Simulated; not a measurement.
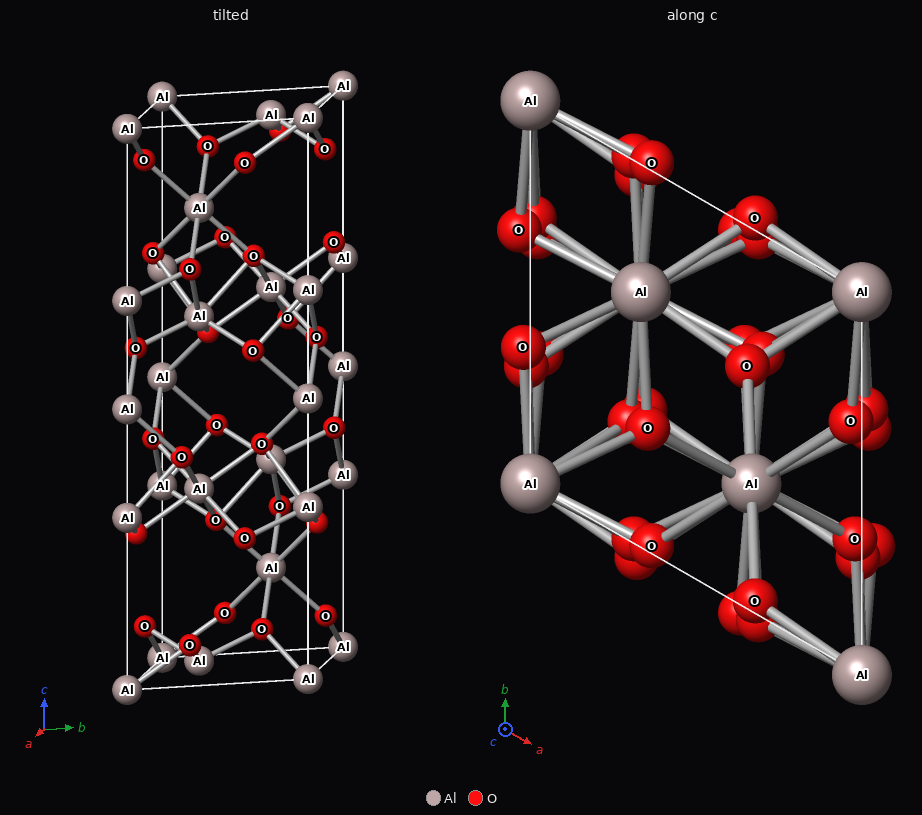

Structure drawing (ball-and-stick), viewed slightly off an axis and along the c axis. The edges of the conventional unit cell are marked.

Al2O3, space group R-3 (No. 148), a = 4.51 Å, b = 4.51 Å, c = 13.41 Å, α = 90.00°, β = 90.00°, γ = 120.00°.

Level of theory and settings: unnamed code, DFT r2SCAN, scalar-relativistic, plane waves, PAW, E_cut = 500 eV, k-points about 0.28 Å⁻¹ apart, Gaussian smearing of 0.05 eV, no spin polarisation.

Q: What is the band gap, if any?

A: An insulator at this level, with a gap of 8.27 eV on the k-mesh (the true edges may lie between mesh points, so the gap can be somewhat smaller).

Q: What is the computed pressure?

A: The computed pressure is 40.5 GPa (compressed: it would expand). The stress isn't hydrostatic: its largest component is 52.9 GPa in size.

The initial geometry was a structure listed in the Materials Project. The cell was then strained or its atoms displaced on purpose. It was run through an electronic-structure code as a DFT input.

At this level of theory the run's own cell isn't at rest (compressed, at 40 GPa and forces up to 0.9 eV/Å), so its distances can differ from those at equilibrium, the more so the softer the solid.

The r2SCAN single point behind this (10 atoms in its input) took 10 s (wall time) on 2 threads of Arm Neoverse V1, with a peak memory of 0.66 GiB. Command: `dft run input.yaml --threads 2 --pin off --max-ram 5120MiB --backend cpu --events-out ev --progress --plain --runs-dir out`. The host was shared, so the time is rough. The program was a development build.
